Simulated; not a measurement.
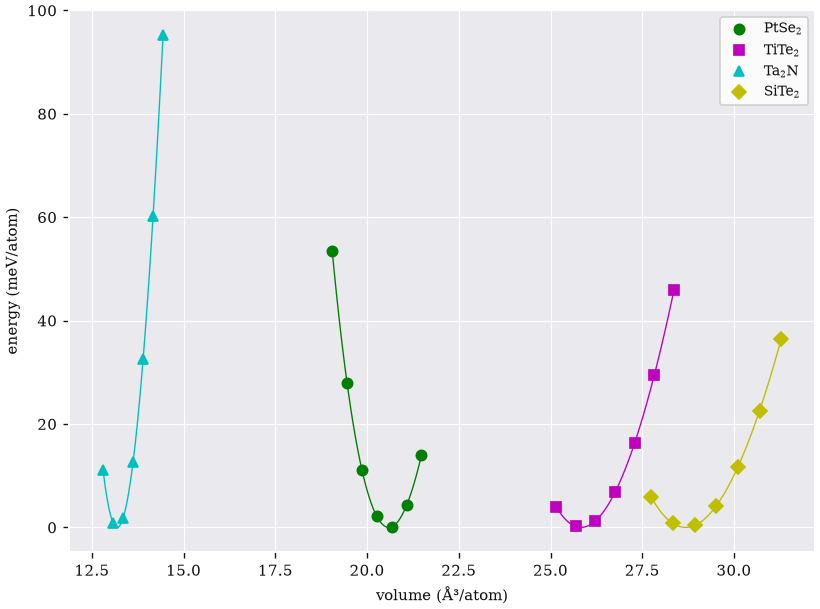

The picture above shows the energy against volume, with one curve for each compound, for PtSe₂, SiTe₂, Ta₂N and TiTe₂ (all in space group P-3m1 (No. 164)).

Method: plane-wave DFT, no spin polarisation; energies at scaled volumes of the given cell, shape and fractions fixed, counted from the fit's minimum, third-order Birch-Murnaghan fit. Level: PBEsol.

occupations Fermi–Dirac; smearing width 0.05 eV; potentials built-in PAW; wave cutoff 420 eV; density cutoff 1680 eV.

Settings that differ: PtSe2: k mesh 8×8×5; TiTe2: k mesh 8×8×4; Ta2N: k mesh 10×10×6; SiTe2: k mesh 8×8×4.

Order the curves by fitted equilibrium volume, smallest first.

Ta₂N 13.188, PtSe₂ 20.594, TiTe₂ 25.831, SiTe₂ 28.682 Å³/atom.

Order the curves by fitted bulk modulus, smallest first.

SiTe₂ 58.0, TiTe₂ 69.5, PtSe₂ 127.0, Ta₂N 302.2 GPa.

Note: spin-orbit coupling left out, heavy elements (PtSe2); the atomic fractions, and in a volume scan the shape, are frozen while scaling, which makes layered, chain and framework solids too stiff.

Cost: 4 timed runs behind this (PBEsol equation of state; inputs of 3 atoms) needed 15 to 44 s of wall time each, on one thread of Intel Xeon at 2.3 GHz. The hosts were shared, and the program was a development build.
